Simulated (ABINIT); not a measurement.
System: ScAl₃ (space group Pm-3m).

Computed with ABINIT 10.8.3: plane-wave DFT, no spin polarisation; energies at scaled volumes of the given cell, shape and fractions fixed, counted from the fit's minimum, third-order Birch-Murnaghan fit. All runs: no spin polarisation.

k mesh 7×7×7; occupations Fermi–Dirac; smearing width 0.05 eV; potentials JTH PAW PBE v2.0.

Settings that differ: PBE + D3: wave cutoff 408 eV; revPBE + D3(BJ): wave cutoff 408 eV; PBE + D3(BJ): wave cutoff 544 eV; WC: wave cutoff 408 eV; PBE: wave cutoff 408 eV.

What does the calculation give for the pressure against volume, with one curve for each functional? The cases: PBE + D3; revPBE + D3(BJ); PBE + D3(BJ); WC; PBE.

The fitted equilibrium volumes, smallest first, are revPBE + D3(BJ) 16.232, PBE + D3(BJ) 16.580, PBE + D3 16.787, WC 16.931, PBE 17.283 Å³/atom. The fitted bulk moduli, smallest first, are PBE 87.4, PBE + D3 91.0, WC 91.3, PBE + D3(BJ) 95.5, revPBE + D3(BJ) 98.7 GPa. For PBE + D3, the pressure falls from 4.36 GPa at volume 16.05 Å³/atom to −5.99 GPa at 18.10 Å³/atom, and changes sign near 16.77 Å³/atom. For revPBE + D3(BJ), the pressure falls from 1.02 GPa at volume 16.05 Å³/atom to −8.72 GPa at 18.10 Å³/atom, and changes sign near 16.22 Å³/atom.

PBE + D3:
```json
{"volume (Å³/atom)": "16.05", "pressure (GPa)": "4.36"}
{"volume (Å³/atom)": "16.39", "pressure (GPa)": "2.16"}
{"volume (Å³/atom)": "16.74", "pressure (GPa)": "0.18"}
{"volume (Å³/atom)": "17.08", "pressure (GPa)": "-1.61"}
{"volume (Å³/atom)": "17.42", "pressure (GPa)": "-3.23"}
{"volume (Å³/atom)": "17.76", "pressure (GPa)": "-4.68"}
{"volume (Å³/atom)": "18.10", "pressure (GPa)": "-5.99"}
```

revPBE + D3(BJ):
```json
{"volume (Å³/atom)": "16.05", "pressure (GPa)": "1.02"}
{"volume (Å³/atom)": "16.39", "pressure (GPa)": "-1.06"}
{"volume (Å³/atom)": "16.74", "pressure (GPa)": "-2.94"}
{"volume (Å³/atom)": "17.08", "pressure (GPa)": "-4.63"}
{"volume (Å³/atom)": "17.42", "pressure (GPa)": "-6.14"}
{"volume (Å³/atom)": "17.76", "pressure (GPa)": "-7.50"}
{"volume (Å³/atom)": "18.10", "pressure (GPa)": "-8.72"}
```

PBE + D3(BJ):
```json
{"volume (Å³/atom)": "16.05", "pressure (GPa)": "3.25"}
{"volume (Å³/atom)": "16.39", "pressure (GPa)": "1.07"}
{"volume (Å³/atom)": "16.74", "pressure (GPa)": "-0.91"}
{"volume (Å³/atom)": "17.08", "pressure (GPa)": "-2.68"}
{"volume (Å³/atom)": "17.42", "pressure (GPa)": "-4.28"}
{"volume (Å³/atom)": "17.76", "pressure (GPa)": "-5.72"}
{"volume (Å³/atom)": "18.10", "pressure (GPa)": "-7.02"}
```

WC:
```json
{"volume (Å³/atom)": "16.05", "pressure (GPa)": "5.32"}
{"volume (Å³/atom)": "16.39", "pressure (GPa)": "3.04"}
{"volume (Å³/atom)": "16.74", "pressure (GPa)": "0.98"}
{"volume (Å³/atom)": "17.08", "pressure (GPa)": "-0.88"}
{"volume (Å³/atom)": "17.42", "pressure (GPa)": "-2.55"}
{"volume (Å³/atom)": "17.76", "pressure (GPa)": "-4.06"}
{"volume (Å³/atom)": "18.10", "pressure (GPa)": "-5.42"}
```

PBE:
```json
{"volume (Å³/atom)": "16.05", "pressure (GPa)": "7.40"}
{"volume (Å³/atom)": "16.39", "pressure (GPa)": "5.04"}
{"volume (Å³/atom)": "16.74", "pressure (GPa)": "2.90"}
{"volume (Å³/atom)": "17.08", "pressure (GPa)": "0.97"}
{"volume (Å³/atom)": "17.42", "pressure (GPa)": "-0.78"}
{"volume (Å³/atom)": "17.76", "pressure (GPa)": "-2.35"}
{"volume (Å³/atom)": "18.10", "pressure (GPa)": "-3.78"}
```

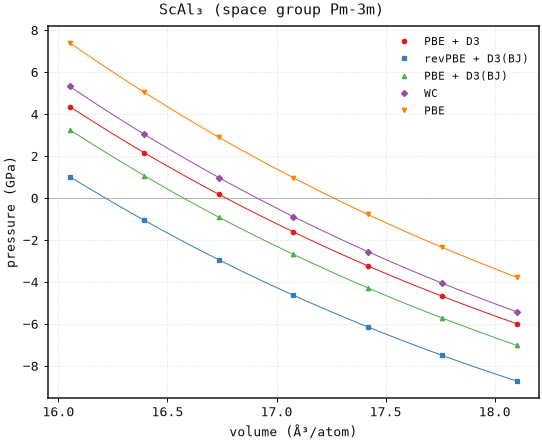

Keep in mind: pressures at fixed basis lie under the slope of the energies.

Wall times with 4 atoms in the input: PBE+D3 equation of state, 76 s; PBE equation of state, 86 s; revPBE+D3(BJ) equation of state, 88 s; WC equation of state, 91 s; PBE+D3(BJ) equation of state, 2 min. They ran on one thread of various Arm Neoverse and Intel Xeon processors. Launch command: `abinit run.abi > log 2>&1`. This isn't a like-for-like benchmark. The hosts were shared, so the times are rough.
